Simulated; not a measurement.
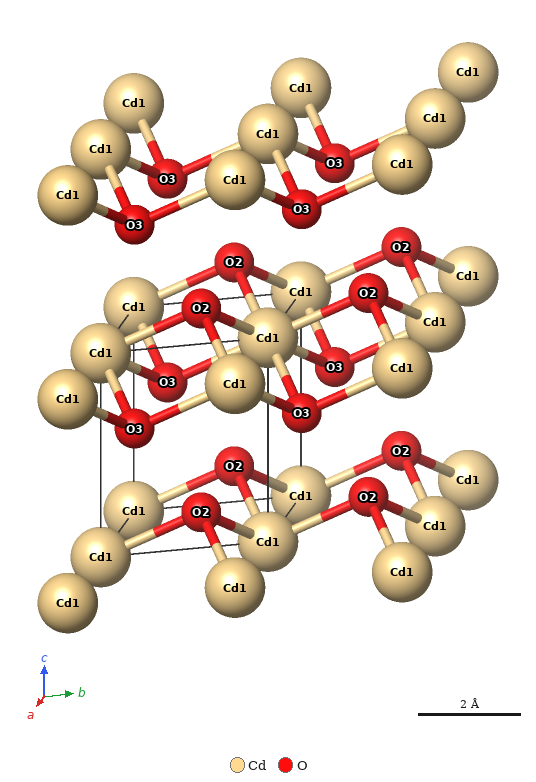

Figure 1. The input geometry of run A (ball-and-stick view of the cell of the calculation, repeated 2 × 2 × 2, seen slightly off an axis; atoms are numbered from 1 in the order of the input). Near neighbours in the crystal (not all of them lie inside the picture): Cd has 6 O at 2.25 Å; O has 3 Cd at 2.25 Å.

# CdO2: one change and its effect

System: CdO2 (P-3m1, 3 atoms in the cell).
Method of run A: Kohn-Sham DFT of a periodic cell, PBEsol, all-electron LAPW, scalar-relativistic, no spin polarisation.

The structure derives from a Materials Project entry. Text and figures count atoms from 1; the logs count them from 0 in places.

The input, run A:
```yaml
crystal:
  lattice:
    - [3.4762295762, 0.0, 0.0]
    - [-1.7381147881, 3.0105031223, 0.0]
    - [0.0, 0.0, 4.148076]
  atoms:
    - { symbol: Cd, position: [0.0, 0.0, 0.0] }
    - { symbol: O, position: [0.3333333333, 0.6666666667, 0.244219] }
    - { symbol: O, position: [0.6666666667, 0.3333333333, 0.755781] }
kpoints:
  mp_grid: { grid: [9, 9, 7] }
scf:
  occupations: { method: fermi_dirac, width: 0.05 }
hamiltonian:
  xc: pbesol
  pseudopotentials: { kind: all_electron, lapw: { basis_error: 0.002 } }
output:
  forces: true
  stress: true
  eigenvalues: true
```

Launched with:
```bash
dft run input.yaml --threads 2 --pin off --max-ram 6144MiB --backend cpu --events-out ev --progress --plain --runs-dir out
```

Hardware: 2 threads of Intel Xeon (Sapphire Rapids), 64 GiB of memory available, shared host.

Output, shortened to warnings, some set-up lines, iterations and results (run A):
```
Basis set: ecut = 311.0377905458698 eV, 527 PW (Γ), exchange–correlation at level 2
Symmetry: 12 space group operations
k-points: 69 of 567
Initial density: superposition of atomic densities (chi_scale 0.1, normalization cell, long waves kept (reshape's long-wave potential 0.05 eV rms))
[...]
SCF iter   1: F=—  HF=-156245.036949 eV  |F-HF|=—  |Δ(HF+E_count)|=         —  Δρ=8.32e-2  dr2=4.77e0  ethr=1.04e-2  ⟨swp⟩=2.0  Hψ=11382  notcnv=0
SCF iter   2: F=—  HF=-156243.969138 eV  |F-HF|=—  |Δ(HF+E_count)|=    1.07e0  Δρ=4.09e-2  dr2=1.00e0  ethr=1.04e-2  ⟨swp⟩=2.0  Hψ=5452  notcnv=0
SCF iter   3: F=—  HF=-156243.657696 eV  |F-HF|=—  |Δ(HF+E_count)|=   3.11e-1  Δρ=3.40e-2  dr2=8.53e-1  ethr=2.17e-3  ⟨swp⟩=2.0  Hψ=5934  notcnv=0
SCF iter   4: F=—  HF=-156243.319455 eV  |F-HF|=—  |Δ(HF+E_count)|=   3.38e-1  Δρ=9.99e-3  dr2=6.75e-2  ethr=1.47e-4  ⟨swp⟩=2.0  Hψ=9486  notcnv=0
SCF iter   5: F=—  HF=-156243.256294 eV  |F-HF|=—  |Δ(HF+E_count)|=         —  Δρ=2.24e-3  dr2=3.03e-3  ethr=1.47e-4  ⟨swp⟩=2.0  Hψ=5936  notcnv=0
SCF iter   6: F=—  HF=-156243.255427 eV  |F-HF|=—  |Δ(HF+E_count)|=   8.68e-4  Δρ=5.97e-4  dr2=1.29e-4  ethr=6.59e-6  ⟨swp⟩=2.0  Hψ=5659  notcnv=0
SCF iter   7: F=—  HF=-156243.255504 eV  |F-HF|=—  |Δ(HF+E_count)|=   7.71e-5  Δρ=1.96e-4  dr2=8.55e-6  ethr=2.80e-7  ⟨swp⟩=3.0  Hψ=6076  notcnv=0
SCF iter   8: F=—  HF=-156243.255500 eV  |F-HF|=—  |Δ(HF+E_count)|=   3.81e-6  Δρ=5.19e-5  dr2=9.42e-7  ethr=1.86e-8  ⟨swp⟩=2.7  Hψ=5710  notcnv=0
SCF iter   9: F=-156243.255500 eV  HF=-156243.255500 eV  |F-HF|=4.17e-8  |Δ(HF+E_count)|=   3.76e-7  Δρ=1.09e-5  dr2=8.47e-8  ethr=2.05e-9  ⟨swp⟩=3.0  Hψ=5945  notcnv=0
SCF 1 converged in 9 iterations: F = -156243.255500 eV  dr2 = 8.47e-8
SCF converged after 9 iterations
Free energy (F): -156243.255500 eV
Harris-Foulkes:  -156243.255500 eV  (|F-HF|=4.17e-8)
Internal energy: -156243.215429 eV  (E = F + TS)
E sigma→0 (E₀):  -156243.235465 eV
Entropy (-TS):   -0.040071 eV (-13.357 meV/atom)
Fermi energy:    6.837034 eV
--- Per-component energies (eV) ---
  E_band       = -6296.135051
  E_kinetic    = 163450.824632
  E_xc         = -4582.541873
  E_electrostatic = -315111.498188  (all electrons and nuclei)
  E_smearing   = -0.040071  (= −TS)
  E_closure    = 0.000000  (closes the sum)
  E_atoms      = -156231.909780  (free atoms, spherical and without spin; not in F)
  Σ components = -156243.255500   (vs F -156243.255500, Δ=0.00e0)
  Basis errors (estimates in eV, not in F): energy 8.8e-4 per atom: plane waves 8.2e-4 (4.7e-4 summed), levels above the bands 4.5e-118, relativity 1.2e-7, radial functions 6.4e-5, core shells 1.4e-7; eigenvalues (radial functions only) 1.6e-5; not estimated: angular momenta, meshes, grids; target …
--- Forces (eV/Å), atoms counted from 1 ---
  atom   1  Cd     0.00000000     0.00000000     0.00000000
  atom   2  O     -0.00000000     0.00000000    -0.31006210
  atom   3  O      0.00000000    -0.00000000     0.31006210
  max |Σ_I F_I| component: 4.63e-18 eV/Å
--- Stress (GPa, compression-positive) ---
      -11.199008       0.000000      -0.000000
       -0.000000     -11.199008       0.000000
       -0.000000       0.000000      -9.218089
  P = ⅓ Tr σ = -10.5387 GPa (-105.387 kbar)
```

Run B used a changed input.

The two runs side by side:

```csv
quantity,run A,run B
outcome,converged,converged
free energy per atom (eV),−52081.0852,−52055.2987
"energy per atom, smearing taken to zero (eV)",−52081.0785,−52055.2921
gap on the mesh (eV),0.00,0.00
pressure (GPa),−10.54,−14.89
largest force (eV/Å),0.310,0.490
SCF iterations,9,10
irreducible k-points,69,69
plane waves at Γ,527,527
wall time (shared host),9.7 s,10 s
```

What was changed in the input?

The change (lines with − go, lines with + come):
```diff
-  xc: pbesol
+  xc: lda
```

The total energies belong to different methods, so their difference says nothing on which is more stable or more accurate. The pressure goes from −10.54 to −14.89 GPa. The largest force goes from 0.310 to 0.490 eV/Å. The functional changes from PBEsol to LDA. Along LDA, PBEsol, PBE and RPBE the binding weakens and the preferred volume grows, so the same cell is under more pressure with the later ones. The SCF takes 10 iterations against 9.

Output, shortened to warnings, some set-up lines, iterations and results (run B):
```
Basis set: ecut = 310.86703904188846 eV, 527 PW (Γ), exchange–correlation at level 2
Symmetry: 12 space group operations
k-points: 69 of 567
Initial density: superposition of atomic densities (chi_scale 0.1, normalization cell, long waves kept (reshape's long-wave potential 0.05 eV rms))
[...]
SCF iter   1: F=—  HF=-156167.728242 eV  |F-HF|=—  |Δ(HF+E_count)|=         —  Δρ=8.36e-2  dr2=4.84e0  ethr=1.05e-2  ⟨swp⟩=2.0  Hψ=11398  notcnv=0
SCF iter   2: F=—  HF=-156166.706303 eV  |F-HF|=—  |Δ(HF+E_count)|=    1.02e0  Δρ=4.04e-2  dr2=9.80e-1  ethr=1.05e-2  ⟨swp⟩=2.0  Hψ=5452  notcnv=0
SCF iter   3: F=—  HF=-156166.341702 eV  |F-HF|=—  |Δ(HF+E_count)|=   3.65e-1  Δρ=3.48e-2  dr2=8.91e-1  ethr=2.13e-3  ⟨swp⟩=2.0  Hψ=5934  notcnv=0
SCF iter   4: F=—  HF=-156165.966333 eV  |F-HF|=—  |Δ(HF+E_count)|=   3.75e-1  Δρ=9.83e-3  dr2=6.40e-2  ethr=1.40e-4  ⟨swp⟩=2.0  Hψ=9488  notcnv=0
SCF iter   5: F=—  HF=-156165.897522 eV  |F-HF|=—  |Δ(HF+E_count)|=         —  Δρ=2.09e-3  dr2=2.57e-3  ethr=1.39e-4  ⟨swp⟩=2.0  Hψ=5935  notcnv=0
SCF iter   6: F=—  HF=-156165.896004 eV  |F-HF|=—  |Δ(HF+E_count)|=   1.52e-3  Δρ=5.21e-4  dr2=9.22e-5  ethr=5.59e-6  ⟨swp⟩=2.0  Hψ=5658  notcnv=0
SCF iter   7: F=—  HF=-156165.896006 eV  |F-HF|=—  |Δ(HF+E_count)|=   2.31e-6  Δρ=1.42e-4  dr2=6.26e-6  ethr=2.00e-7  ⟨swp⟩=3.0  Hψ=6004  notcnv=0
SCF iter   8: F=—  HF=-156165.896004 eV  |F-HF|=—  |Δ(HF+E_count)|=   2.15e-6  Δρ=3.28e-5  dr2=4.11e-7  ethr=1.36e-8  ⟨swp⟩=2.0  Hψ=5658  notcnv=0
SCF iter   9: F=—  HF=-156165.896004 eV  |F-HF|=—  |Δ(HF+E_count)|=   7.20e-8  Δρ=1.18e-5  dr2=4.80e-8  ethr=8.94e-10  ⟨swp⟩=3.0  Hψ=5810  notcnv=0
SCF iter  10: F=-156165.896004 eV  HF=-156165.896004 eV  |F-HF|=5.03e-9  |Δ(HF+E_count)|=   4.05e-8  Δρ=2.71e-6  dr2=3.42e-9  ethr=1.04e-10  ⟨swp⟩=2.0  Hψ=5662  notcnv=0  …
SCF 1 converged in 10 iterations: F = -156165.896004 eV  dr2 = 3.42e-9
SCF converged after 10 iterations
Free energy (F): -156165.896004 eV
Harris-Foulkes:  -156165.896004 eV  (|F-HF|=5.03e-9)
Internal energy: -156165.856411 eV  (E = F + TS)
E sigma→0 (E₀):  -156165.876208 eV
Entropy (-TS):   -0.039593 eV (-13.198 meV/atom)
Fermi energy:    6.566346 eV
--- Per-component energies (eV) ---
  E_band       = -6300.048273
  E_kinetic    = 163330.581807
  E_xc         = -4503.227835
  E_electrostatic = -314993.210382  (all electrons and nuclei)
  E_smearing   = -0.039593  (= −TS)
  E_closure    = 0.000000  (closes the sum)
  E_atoms      = -156153.427865  (free atoms, spherical and without spin; not in F)
  Σ components = -156165.896004   (vs F -156165.896004, Δ=0.00e0)
  Basis errors (estimates in eV, not in F): energy 8.6e-4 per atom: plane waves 7.9e-4 (4.6e-4 summed), levels above the bands 4.8e-117, relativity 4.6e-9, radial functions 6.8e-5, core shells 1.4e-7; eigenvalues (radial functions only) 1.6e-5; not estimated: angular momenta, meshes, grids; target …
--- Forces (eV/Å), atoms counted from 1 ---
  atom   1  Cd    -0.00000000    -0.00000000     0.00000000
  atom   2  O     -0.00000000     0.00000000    -0.48975994
  atom   3  O      0.00000000    -0.00000000     0.48975994
  max |Σ_I F_I| component: 1.85e-17 eV/Å
--- Stress (GPa, compression-positive) ---
      -15.958639       0.000000      -0.000000
        0.000000     -15.958639      -0.000000
       -0.000000       0.000000     -12.748310
  P = ⅓ Tr σ = -14.8885 GPa (-148.885 kbar)
```

For run A: The cell is under a tension of 10.5 GPa at this level, so it is not at its volume of zero pressure. For run B: The cell is under a tension of 14.9 GPa at this level, so it is not at its volume of zero pressure.
